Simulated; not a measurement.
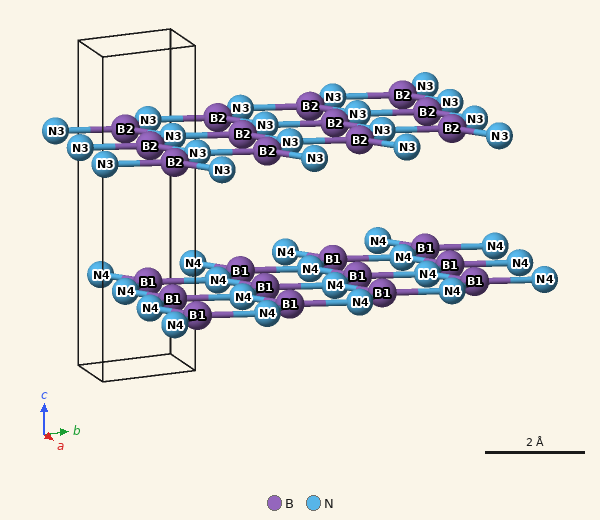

Figure 1. The structure as given in the input (ball-and-stick view of the cell of the calculation, repeated 3 × 4 × 1, seen slightly off an axis; bonded neighbours outside the cell are drawn too; atoms are numbered from 1 in the order of the input).

## What a change does: geometry relaxation on BN

System: BN (4 atoms in the cell).
Method of the first run: DFT, PBE, dispersion d3bj, paw_fr, spin-orbit coupling.

The structure derives from an entry of the Crystallography Open Database. Text and figures count atoms from 1; the logs count them from 0 in places.

**Input, the first run**
```yaml
crystal:
  lattice:
    - [2.49824, 0.0, 0.0]
    - [-1.24912, 2.1635393048, 0.0]
    - [0.0, 0.0, 6.6357]
  atoms:
    - { symbol: B, position: [0.3333333333, 0.6666666667, 0.25] }
    - { symbol: B, position: [0.6666666667, 0.3333333333, 0.75] }
    - { symbol: "N", position: [0.3333333333, 0.6666666667, 0.75] }
    - { symbol: "N", position: [0.6666666667, 0.3333333333, 0.25] }
basis:
  ecutwfc: 420
kpoints:
  mp_grid: { grid: [12, 12, 4] }
hamiltonian:
  xc: pbe
  dispersion: d3bj
  pseudopotentials: { kind: paw_fr }
scf:
  occupations: { method: gaussian, width: 0.02 }
output:
  forces: true
  eigenvalues: true
  stress: true
relax:
  adjacent_minimum: "off"
  f_tol: 0.001
  max_steps: 70
  cell: { stress_tol: 0.1 }
  max_displacement: 0.5
magnetization:
  noncollinear: true
  spin_orbit: true
```

Launched with:
```bash
dft run input.yaml --threads 2 --pin off --max-ram 5120MiB --backend cpu --events-out ev --progress --plain --runs-dir out
```

Hardware: 2 threads of Arm Neoverse V1, 24 GiB of memory available, shared host.

**Output, shortened to warnings, some set-up lines, iterations and results (the first run)**
```
Basis set: ecut = 420 eV, 689 PW (Γ), exchange–correlation on 36×36×90 points (8 copies of the dense FFT grid, shifted against one another)
Symmetry: 24 space group operations + 24 with time reversal
k-points: 57 of 576
Initial density: superposition of atomic densities (chi_scale 0.1, normalization cell, long waves kept (reshape's long-wave potential 0.01 eV rms))
[...]
SCF iter   1: F=—  HF=-1088.103232 eV  |F-HF|=—  |Δ(HF+E_count)|=         —  Δρ=1.47e-1  dr2=7.67e0  dr2_m=0.00e0 (ungated)  ethr=3.10e-3  |M|=0.00e0 ∫|m|=0.00e0 μB  …
SCF iter   2: F=—  HF=-1085.837143 eV  |F-HF|=—  |Δ(HF+E_count)|=    2.27e0  Δρ=6.90e-2  dr2=1.34e0  dr2_m=0.00e0 (ungated)  ethr=3.10e-3  |M|=0.00e0 ∫|m|=0.00e0 μB  …
SCF iter   3: F=—  HF=-1085.398384 eV  |F-HF|=—  |Δ(HF+E_count)|=   4.39e-1  Δρ=2.87e-2  dr2=1.48e-1  dr2_m=0.00e0 (ungated)  ethr=3.10e-3  |M|=0.00e0 ∫|m|=0.00e0 μB  …
SCF iter   4: F=—  HF=-1085.370905 eV  |F-HF|=—  |Δ(HF+E_count)|=   2.75e-2  Δρ=4.86e-3  dr2=3.33e-3  dr2_m=0.00e0 (ungated)  ethr=9.22e-4  |M|=0.00e0 ∫|m|=0.00e0 μB  …
SCF iter   5: F=—  HF=-1085.371711 eV  |F-HF|=—  |Δ(HF+E_count)|=   8.05e-4  Δρ=4.81e-4  dr2=5.16e-5  dr2_m=0.00e0 (ungated)  ethr=2.08e-5  |M|=0.00e0 ∫|m|=0.00e0 μB  …
[... 17 lines ...]
SCF iter   2: F=—  HF=-1085.374308 eV  |F-HF|=—  |Δ(HF+E_count)|=   3.38e-6  Δρ=3.54e-5  dr2=6.67e-8  dr2_m=0.00e0 (ungated)  ethr=8.82e-10  |M|=0.00e0 ∫|m|=0.00e0 μB  …
SCF iter   3: F=—  HF=-1085.374311 eV  |F-HF|=—  |Δ(HF+E_count)|=   2.67e-6  Δρ=4.85e-6  dr2=5.10e-9  dr2_m=0.00e0 (ungated)  ethr=4.17e-10  |M|=0.00e0 ∫|m|=0.00e0 μB  …
SCF iter   4: F=-1085.374311 eV  HF=-1085.374311 eV  |F-HF|=7.41e-11  |Δ(HF+E_count)|=   9.95e-9  Δρ=7.57e-7  dr2=1.05e-10  dr2_m=0.00e0 (ungated)  ethr=1.00e-12  |M|=0.00e0 …
SCF 4 converged in 4 iterations: F = -1085.374311 eV  dr2 = 1.05e-10
relax step   4: F+E_penalty+E_count = -1085.37431081 eV  Δ(F+E_penalty+E_count) = -3.622e-4 eV  max|allowed force component| = 1.175e-15 eV/Å  Δτ_max = 0.0000 Å  P = +0.034 …
basis re-selected at this cell: Δ(F+E_penalty+E_count) = -3.622e-4 eV, ΔP = +0.020 GPa vs the last step (what re-selecting the basis moved, of the pressure what is left beyond the Pulay correction that the steps carried, after the strain that the cell walked since its last selection, with what the …
SCF converged after 4 iterations
Magnetization: |M| = 0.0000 μB,  M = (+0.0000, +0.0000, +0.0000) μB
Absolute magnetization: 0.0000 μB (∫|m|)
  site 0: m = (+0.0000, +0.0000, +0.0000) μB, |m| = 0.0000 μB  (R = 0.60 Å)
  site 1: m = (+0.0000, +0.0000, +0.0000) μB, |m| = 0.0000 μB  (R = 0.60 Å)
  site 2: m = (+0.0000, +0.0000, +0.0000) μB, |m| = 0.0000 μB  (R = 0.60 Å)
  site 3: m = (+0.0000, +0.0000, +0.0000) μB, |m| = 0.0000 μB  (R = 0.60 Å)
Free energy (F): -1085.374311 eV
Harris-Foulkes:  -1085.374311 eV  (|F-HF|=7.41e-11)
Internal energy: -1085.374311 eV  (E = F + TS)
E sigma→0 (E₀):  -1085.374311 eV
Fermi energy:    6.903447 eV
--- Per-component energies (eV) ---
  E_band       = -37.493026
  E_kinetic    = 366.669993
  E_local      = -688.938716  (includes V_loc(G=0)·N_el)
  E_nonlocal   = 115.611406
  E_hartree    = 221.806073
  E_xc         = -184.397958
  E_vxc        = -228.779502  (∫ρ·V_xc dr)
  E_paw        = -413.623362  (= ΣΔE_a)
  E_vpaw       = -45.668701  (= ΣTr[D̂ρ^β])
  E_aug_tail   = 0.000205  (compensation charges beyond the density's cutoff)
  E_ewald      = -501.935821
  E_disp       = -0.566131  (pairwise vdW)
  E_smearing   = -0.000000  (= −TS)
  E_closure    = 0.000000  (closes the sum)
  Σ components = -1085.374311   (vs F -1085.374311, Δ=0.00e0)
--- Forces (eV/Å), atoms counted from 1 ---
  atom   1  B     -0.00000000     0.00000000     0.00000000
  atom   2  B      0.00000000    -0.00000000    -0.00000000
  atom   3  N     -0.00000000     0.00000000     0.00000000
  atom   4  N      0.00000000    -0.00000000    -0.00000000
  max |Σ_I F_I| component: 1.99e-16 eV/Å
--- Stress (GPa, compression-positive) ---
        0.058083      -0.000000      -0.000000
       -0.000000       0.058083       0.000000
        0.000000       0.000000      -0.015246
  P = ⅓ Tr σ = 0.0336 GPa (0.336 kbar)
--- Relaxed structure (3 steps of the walk, 3 accepted, 1 SCFs on fresh bases) ---
[...]
```

For the second run the input was changed thus:
```diff
-  pseudopotentials: { kind: paw_fr }
+  write_density: true
+  write_potential: true
+  elf: true
+  volumetric_format: npy
-  f_tol: 0.001
+  f_tol: 0.02
-  max_displacement: 0.5
-magnetization:
-  noncollinear: true
-  spin_orbit: true
```

How does the second run compare with the first run?

Spin–orbit coupling is switched off. The total energies belong to different models, so their difference says nothing on which is more stable or more accurate. The SCF takes 18 iterations over all geometry steps against 19. On the same kind of shared host the second run took about 0.21 times as long. The two runs start from different initial densities, which also moves the count.

**Output, shortened to warnings, some set-up lines, iterations and results (the second run)**
```
Basis set: ecut = 420 eV, 689 PW (Γ), exchange–correlation on 36×36×90 points (8 copies of the dense FFT grid, shifted against one another)
Symmetry: 24 space group operations
k-points: 57 of 576
Initial density: superposition of atomic densities (neutral atoms: chi_scale 0, normalization atom), corrected by the library's trained network
[...]
SCF iter   1: F=—  HF=-1085.368210 eV  |F-HF|=—  |Δ(HF+E_count)|=         —  Δρ=1.47e-3  dr2=2.09e-4  ethr=1.77e-3  ⟨swp⟩=6.3  Hψ=4293  notcnv=0
SCF iter   2: F=—  HF=-1085.369252 eV  |F-HF|=—  |Δ(HF+E_count)|=   1.04e-3  Δρ=7.41e-4  dr2=4.20e-5  ethr=1.31e-6  ⟨swp⟩=2.2  Hψ=1755  notcnv=0
SCF iter   3: F=—  HF=-1085.369556 eV  |F-HF|=—  |Δ(HF+E_count)|=   3.04e-4  Δρ=3.30e-4  dr2=8.79e-6  ethr=2.62e-7  ⟨swp⟩=2.0  Hψ=1122  notcnv=0
SCF iter   4: F=-1085.369627 eV  HF=-1085.369627 eV  |F-HF|=3.41e-7  |Δ(HF+E_count)|=   7.07e-5  Δρ=2.37e-5  dr2=6.97e-8  ethr=5.49e-8  ⟨swp⟩=2.1  Hψ=1140  notcnv=0
SCF iter   5: F=-1085.369627 eV  HF=-1085.369627 eV  |F-HF|=5.63e-9  |Δ(HF+E_count)|=   3.74e-7  Δρ=4.65e-6  dr2=5.06e-9  ethr=4.36e-10  ⟨swp⟩=2.0  Hψ=1136  notcnv=0
[... 16 lines ...]
SCF iter   2: F=—  HF=-1085.372237 eV  |F-HF|=—  |Δ(HF+E_count)|=   2.62e-6  Δρ=2.44e-5  dr2=2.96e-8  ethr=7.53e-10  ⟨swp⟩=2.3  Hψ=1059  notcnv=0
SCF iter   3: F=—  HF=-1085.372238 eV  |F-HF|=—  |Δ(HF+E_count)|=   1.37e-6  Δρ=3.39e-6  dr2=3.07e-9  ethr=1.85e-10  ⟨swp⟩=2.5  Hψ=1226  notcnv=0
SCF iter   4: F=-1085.372238 eV  HF=-1085.372238 eV  |F-HF|=8.41e-12  |Δ(HF+E_count)|=  7.94e-10  Δρ=6.04e-7  dr2=6.73e-11  ethr=1.00e-12  ⟨swp⟩=4.9  Hψ=3608  notcnv=0
SCF 4 converged in 4 iterations: F = -1085.372238 eV  dr2 = 6.73e-11
relax step   4: F+E_penalty+E_count = -1085.37223796 eV  Δ(F+E_penalty+E_count) = -3.621e-4 eV  max|allowed force component| = 3.793e-16 eV/Å  Δτ_max = 0.0000 Å  P = +0.033 …
basis re-selected at this cell: Δ(F+E_penalty+E_count) = -3.621e-4 eV, ΔP = +0.020 GPa vs the last step (what re-selecting the basis moved, of the pressure what is left beyond the Pulay correction that the steps carried, after the strain that the cell walked since its last selection, with what the …
SCF converged after 4 iterations
Free energy (F): -1085.372238 eV
Harris-Foulkes:  -1085.372238 eV  (|F-HF|=8.41e-12)
Internal energy: -1085.372238 eV  (E = F + TS)
E sigma→0 (E₀):  -1085.372238 eV
Fermi energy:    6.903576 eV
--- Per-component energies (eV) ---
  E_band       = -37.492068
  E_kinetic    = 366.670829
  E_local      = -688.937252  (includes V_loc(G=0)·N_el)
  E_nonlocal   = 115.605390
  E_hartree    = 221.805935
  E_xc         = -184.398539
  E_vxc        = -228.779980  (∫ρ·V_xc dr)
  E_paw        = -413.615547  (= ΣΔE_a)
  E_vpaw       = -45.663303  (= ΣTr[D̂ρ^β])
  E_aug_tail   = 0.000205  (compensation charges beyond the density's cutoff)
  E_ewald      = -501.937123
  E_disp       = -0.566137  (pairwise vdW)
  E_smearing   = -0.000000  (= −TS)
  E_closure    = 0.000000  (closes the sum)
  Σ components = -1085.372238   (vs F -1085.372238, Δ=0.00e0)
--- Forces (eV/Å), atoms counted from 1 ---
  atom   1  B      0.00000000    -0.00000000    -0.00000000
  atom   2  B     -0.00000000     0.00000000     0.00000000
  atom   3  N      0.00000000    -0.00000000     0.00000000
  atom   4  N     -0.00000000     0.00000000    -0.00000000
  max |Σ_I F_I| component: 2.59e-16 eV/Å
--- Stress (GPa, compression-positive) ---
        0.057681      -0.000000       0.000000
       -0.000000       0.057681      -0.000000
        0.000000      -0.000000      -0.015184
  P = ⅓ Tr σ = 0.0334 GPa (0.334 kbar)
--- Relaxed structure (3 steps of the walk, 3 accepted, 1 SCFs on fresh bases) ---
  F+E_penalty+E_count = -1085.37223796 eV   max|allowed force component| = 3.793e-16 eV/Å   (the final SCF, on the basis selected at the relaxed cell)
  cell:  # Å, volume = 35.9924 Å³
    - [2.5062911902373632, -2.2553229940171186e-33, -1.9452920703112615e-34]
    - [-1.2531455951186816, 2.170511840026694, 1.2132226937991665e-20]
    - [-5.166987395453031e-34, 3.721024069899918e-20, 6.616325792008239]
  atoms:
    - { symbol: B, position: [0.3333333333333333, 0.6666666666666666, 0.25] }
[...]
```

**The two runs side by side**

| quantity | the first run | the second run |
| --- | --- | --- |
| outcome | converged | converged |
| free energy per atom (eV) | −271.3436 | −271.3431 |
| gap on the mesh (eV) | 4.27 | 4.27 |
| net moment of the cell (μB) | 0.00 | – |
| absolute moment of the cell (μB) | 0.00 | – |
| pressure (GPa) | 0.03 | 0.03 |
| largest force (eV/Å) | 0.000 | 0.000 |
| SCF iterations | 19 | 18 |
| irreducible k-points | 57 | 57 |
| wall time (shared host) | 19 s | 3.9 s |
